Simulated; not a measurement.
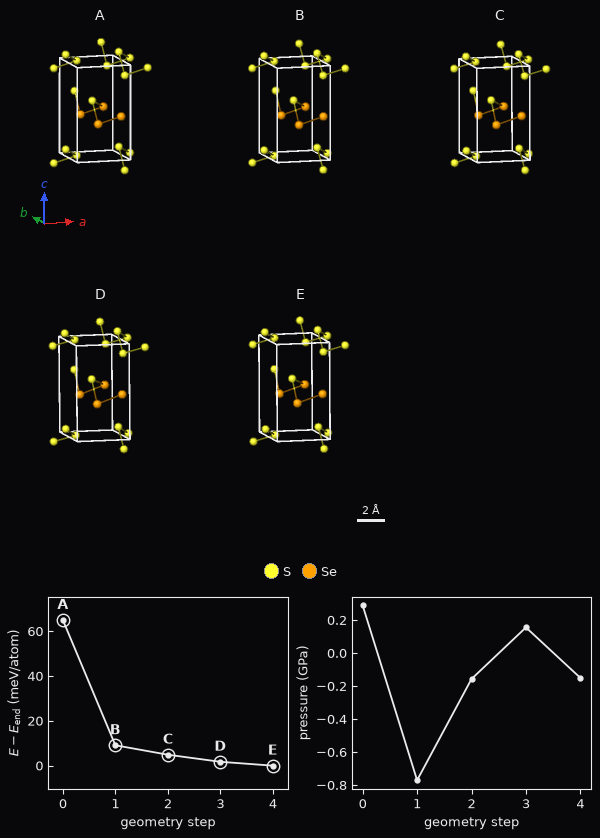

Frames of a relaxation of a crystal of SeS$_{2}$ (set up in P1), marked on the history of the run. Style: ball-and-stick. Shown: the cell of the calculation, slightly off an axis.

Case: 4 of 6 Se sites taken by S, cell and atoms relaxed.

Method: DFT PBE+D3(BJ), scalar-relativistic, plane waves, PAW.

Input
```yaml
crystal:
  lattice:
    - [-2.1165599113, 3.6659893037, 0.0]
    - [0.0, 0.0, 4.6594827904]
    - [6.349679734, 3.6659893037, 0.0]
  atoms:
    - { symbol: S, position: [0.8930771859, 0.3333333333, 0.1069228141] }
    - { symbol: S, position: [0.3930771859, 0.3333333333, 0.6069228141] }
    - { symbol: S, position: [0.2138456282, 0.6666666667, 0.0] }
    - { symbol: Se, position: [0.7138456282, 0.6666666667, 0.5] }
    - { symbol: Se, position: [0.3930771859, 0.0, 0.3930771859] }
    - { symbol: S, position: [0.8930771859, 0.0, 0.8930771859] }
basis:
  ecutwfc: 420
kpoints:
  mp_grid: { grid: [8, 8, 6] }
hamiltonian:
  xc: pbe
  dispersion: d3bj
scf:
  occupations: { method: gaussian, width: 0.01 }
output:
  forces: true
  stress: true
  eigenvalues: true
relax:
  adjacent_minimum: "off"
  f_tol: 0.015
  max_steps: 60
  cell: { stress_tol: 0.15 }
```

Launched with:
```bash
dft run input.yaml --threads 1 --pin off --max-ram 2560MiB --backend cpu --events-out ev --progress --plain --runs-dir out
```

Q: Describe the path.

A: The run was cut off at its time limit before it had confirmed the relaxation, so the last structure need not be the relaxed one. The atom that moves furthest relative to the cell is Se4 (0.16 Å roughly along [3 −1 1]). By element the largest moves are Se 0.16 Å, S 0.12 Å. The drawn cell changes as follows: a 4.233 → 4.202 Å (−0.7 %), b 4.659 → 4.616 Å (−0.9 %), c 7.332 → 7.501 Å (+2.3 %), α 90.0° → 90.3°, β 90.0° → 90.9°, γ 90.0° → 90.3°; the volume changes by +0.6 %. Near-neighbour distances that change, for instance: Se4–Se5 2.207 → 2.394 Å, S1–S3 2.207 → 2.114 Å, S2–Se4 2.207 → 2.238 Å, S2–Se5 2.207 → 2.228 Å. Bond angles that change, for instance: S2–Se5–Se4 104.1° → 99.3°, S2–Se4–Se5 104.1° → 99.9°, S1–S6–S3 104.1° → 107.6°. The space group stays P1 (No. 1). After 4 geometry steps the energy has fallen by 65.0 meV per atom. Largest force component: 2 eV/Å at the start, 0.052 eV/Å at the end. Pressure: 0.29 GPa at the start and −0.15 GPa at the end. Cost: 7 min on 1 thread of AMD EPYC 7R43 64-Core Processor (Zen 3), with other jobs on the host, peak memory 0.94 GiB. From step 0 to 1: Se4 moves most (0.19 Å), volume −0.5 %, energy −55.9 meV per atom. From step 1 to 2: Se5 moves most (0.19 Å), volume −1.4 %, energy −4.2 meV per atom. From step 2 to 3: S6 moves most (0.12 Å), volume −0.2 %, energy −3.2 meV per atom. From step 3 to 4: S atoms move most (0.05 Å), volume +2.8 %, energy −1.7 meV per atom.

| step | E − E(0), meV/atom | largest force component, eV/Å | pressure, GPa | volume, Å³/atom |
| --- | --- | --- | --- | --- |
| 0 | 0.00 | 1.9548 | 0.29 | 24.103 |
| 1 | -55.90 | 0.4593 | -0.77 | 23.973 |
| 2 | -60.12 | 0.2452 | -0.16 | 23.646 |
| 3 | -63.27 | 0.1630 | 0.16 | 23.593 |
| 4 | -65.00 | 0.0521 | -0.15 | 24.247 |
